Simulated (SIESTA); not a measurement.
# Ta2C: 7 runs along one coordinate

System: Ta2C (P-3m1, 3 atoms in the cell).
Method: Kohn-Sham DFT of a periodic cell, PBEsol, PseudoDojo 0.4 standard, converted to PSML, no spin polarisation (SIESTA 5.4.2).

The 7 runs differ only in the geometry, by an even scaling of the cell at fixed fractional positions. The structure derives from an entry of the Crystallography Open Database.

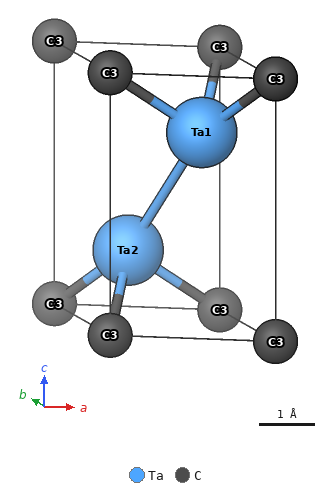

Figure 1. The structure of run 4 (ball-and-stick view of the cell of the calculation, seen slightly off an axis; atoms are numbered from 1 in the order of the input). An atom can appear more than once, as a periodic image.

**Input of run 4**
```
SystemName                      Ta2C
SystemLabel                     Ta2C
NumberOfSpecies                 2
NumberOfAtoms                   3
%block ChemicalSpeciesLabel
  1  73 Ta
  2   6 C
%endblock ChemicalSpeciesLabel

LatticeConstant                 1.0 Ang
%block LatticeVectors
     3.1059000000     0.0000000000     0.0000000000
    -1.5529500000     2.6897883016     0.0000000000
     0.0000000000     0.0000000000     4.9464000000
%endblock LatticeVectors
AtomicCoordinatesFormat         Fractional
%block AtomicCoordinatesAndAtomicSpecies
     0.6666666667     0.3333333333     0.7479900000  1  Ta
     0.3333333333     0.6666666667     0.2520100000  1  Ta
     0.0000000000     0.0000000000     0.0000000000  2  C
%endblock AtomicCoordinatesAndAtomicSpecies

%block kgrid.MonkhorstPack
   10   0   0  0.0
    0  10   0  0.0
    0   0   6  0.0
%endblock kgrid.MonkhorstPack
XC.Functional                   GGA
XC.Authors                      PBEsol
PAO.BasisSize                   DZP
PAO.EnergyShift                 0.003 Ry
Mesh.Cutoff                     800 Ry
OccupationFunction              FD
ElectronicTemperature           0.05 eV
MaxSCFIterations                120
SCF.MustConverge                false
SCF.Mixer.Method                Pulay
SCF.Mixer.Weight                0.25
SCF.Mixer.History               8
SCF.DM.Tolerance                5.0e-05
SCF.H.Tolerance                 1.0e-03 eV
WriteForces                     true
Charge.Mulliken                 end
%block PAO.Basis
  Ta 5
  n=5 0 2
    3.138 0.000
  n=6 0 2
    7.687 0.000
  n=5 1 2
    3.782 0.000
  n=6 1 1
    7.687
  n=5 2 2
    7.138 0.000
%endblock PAO.Basis
```

Command:
```bash
siesta < Ta2C.fdf > Ta2C.out 2>&1
```

Run 6 differs from it as follows:
```diff
-     3.1059000000     0.0000000000     0.0000000000
-    -1.5529500000     2.6897883016     0.0000000000
-     0.0000000000     0.0000000000     4.9464000000
+     3.1467717923     0.0000000000     0.0000000000
+    -1.5733858962     2.7251843121     0.0000000000
+     0.0000000000     0.0000000000     5.0114916751
```

**Results, with one run withheld**

| run | volume per atom (Å³) | free energy per atom, from the lowest run given (meV) | pressure (GPa) |
| --- | --- | --- | --- |
| 1 | 12.948 | 40.42 | 18.41 |
| 2 | 13.223 | 15.25 | 11.01 |
| 3 | 13.499 | 2.20 | 4.30 |
| 4 | 13.774 | 0.00 | −1.61 |
| 5 | 14.050 | 7.45 | −6.94 |
| 6 | 14.325 | ? | ? |
| 7 | 14.601 | 48.04 | −16.28 |

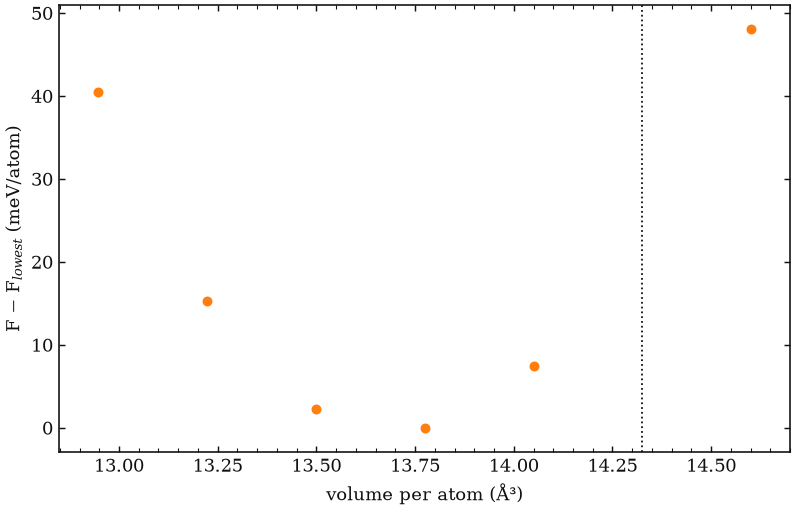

Figure 2. Free energy per atom of the runs given; the dotted line marks run 6.

Fit the runs given and predict run 6.

A cubic polynomial in V^(−2/3) (the Birch–Murnaghan form), fitted to the 6 runs given, misses them by at most 0.05 meV per atom. With x = V^(−2/3) − 0.17496 Å⁻², it reads F = −0.38226 + 489.69 x + 9.1612e+05 x² + 6.8534e+05 x³ (meV per atom). At run 6 it gives 23.77 meV per atom, and the run itself gives 23.74. The slope of the fit gives a pressure −dF/dV of −11.86 GPa there, and the run prints −11.89 GPa. The fit has its minimum at 13.696 Å³ per atom, where V d²F/dV² gives 291 GPa. Cell shape and fractional positions are held, so this is the stiffness under even scaling; the relaxed bulk modulus wasn't computed.

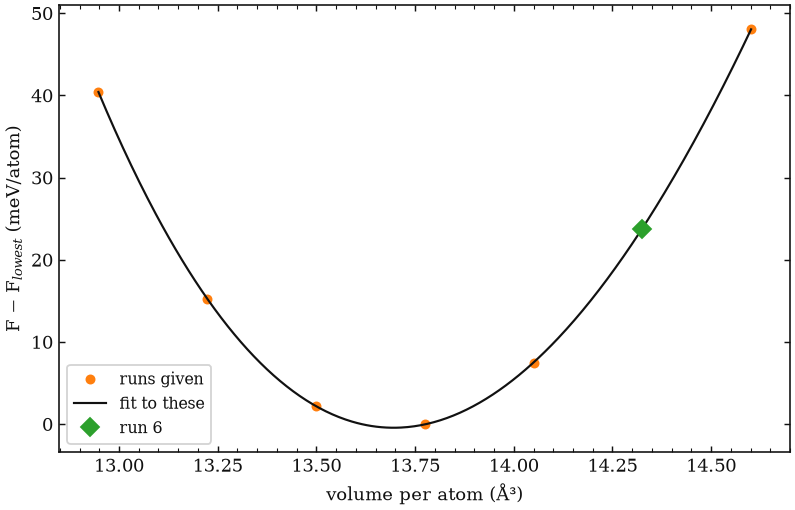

Figure 3. The fit and the withheld run.

**Some lines of the output (run 6)**
```
[...]
outcell: Cell volume (Ang**3)        :     42.9762
stepf: Fermi-Dirac step function
siesta: Etot    =     -3698.997333
siesta: FreeEng =     -3699.006877
        iscf     Eharris(eV)        E_KS(eV)     FreeEng(eV)     dDmax    Ef(eV) dHmax(eV)
siesta: E_KS(eV) =            -3706.4044
siesta: E_KS - E_eggbox =     -3706.4044
siesta: Etot    =     -3706.404424
siesta: FreeEng =     -3706.411004
siesta:         Fermi =      -4.736837
siesta: Cell volume =         42.976213 Ang**3
    Orbital volume contribution        =           3.108365 eV
```

Notes: Points of doubt noted for this run: mulliken charges mean little with such far-reaching orbitals. Spin–orbit coupling is left out, which matters for Ta. With a small basis of atomic orbitals these values can differ much from converged plane-wave results.

Timing: 7 timed runs behind this (PBEsol single point; inputs of 3 atoms) took 97 s to 2 min of wall time each (median 1.7 min), on one thread of Arm Neoverse V1. The hosts were shared with other jobs, which can slow a run.
